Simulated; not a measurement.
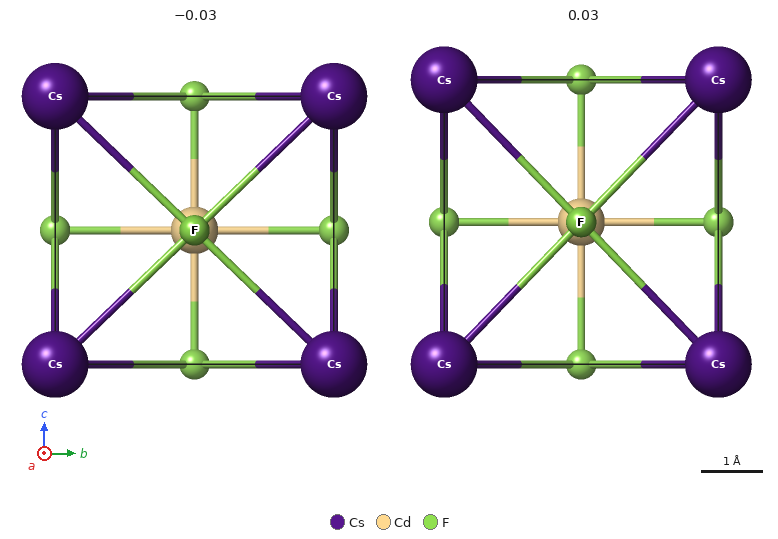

Crystalline CsCdF3 (set up in Pm-3m), under uniaxial strain along c (a, b relaxed, atoms fixed by symmetry), with energies (extrapolated to zero smearing) counted from the relaxed crystal, which is the row at zero. The picture shows the first and the last member. Style: ball-and-stick. Shown: the cell of the calculation, along the a axis.

Computed with an electronic-structure code: DFT PBE, scalar-relativistic, plane waves, PAW. (plane-wave cutoff 420 eV; k-point mesh 6 × 6 × 6; occupations gaussian; smearing width 0.02 eV; no spin polarisation; force threshold 0.008 eV/Å)

```csv
strain,energy (meV/atom),a (Å),c (Å),band gap (eV)
−0.03,4.40,4.594,4.417,3.23
−0.02,1.88,4.580,4.462,3.25
−0.01,0.43,4.566,4.508,3.27
0.0,0.00,4.553,4.553,3.28
0.01,?,?,?,?
0.02,1.54,4.530,4.644,3.22
0.03,3.38,4.519,4.690,3.19
```

**Fill in the missing row.**

A parabola through three neighbouring rows (0.0, 0.02, 0.03) gives, with Lagrange weights, (0.3333)(0.00) + (1.0000)(1.54) + (−0.3333)(3.38) = 0.41 meV/atom. The calculation gives 0.36 meV/atom (a = 4.542 Å, c = 4.599 Å). The estimate is 0.05 meV/atom too high. For the gap a parabola through the rows 0.0, 0.02, 0.03 gives 3.25 eV, and the calculation 3.25 eV (semilocal gaps, lower than measured ones as a rule). From the first member to the last: Cd–F 2.208 → 2.345 Å, Cs–F 3.186 → 3.257 Å, Cs–F 3.248 → 3.196 Å.

The whole series:

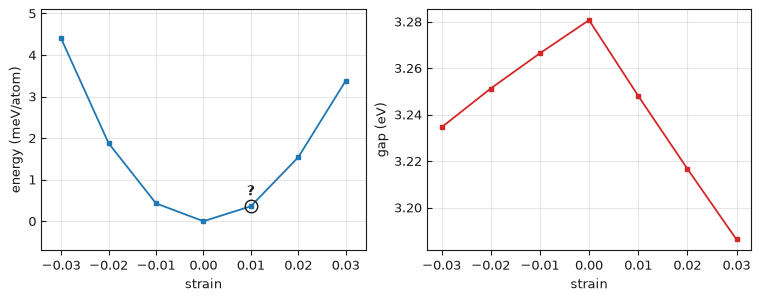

Wall time of the runs with 5 atoms in the input, where recorded: PBE single point, 1.5 s; PBE cell relaxation (6 runs), 6.8 to 18 s each. They ran on one thread of Intel Xeon 6975P-C (Granite Rapids). Launch command: `dft run input.yaml --threads 1 --pin off --max-ram 2560MiB --backend cpu --events-out ev --progress --plain --runs-dir out`. The times give a sense of scale, and aren't a controlled comparison. The hosts were shared, and the program was a development build.
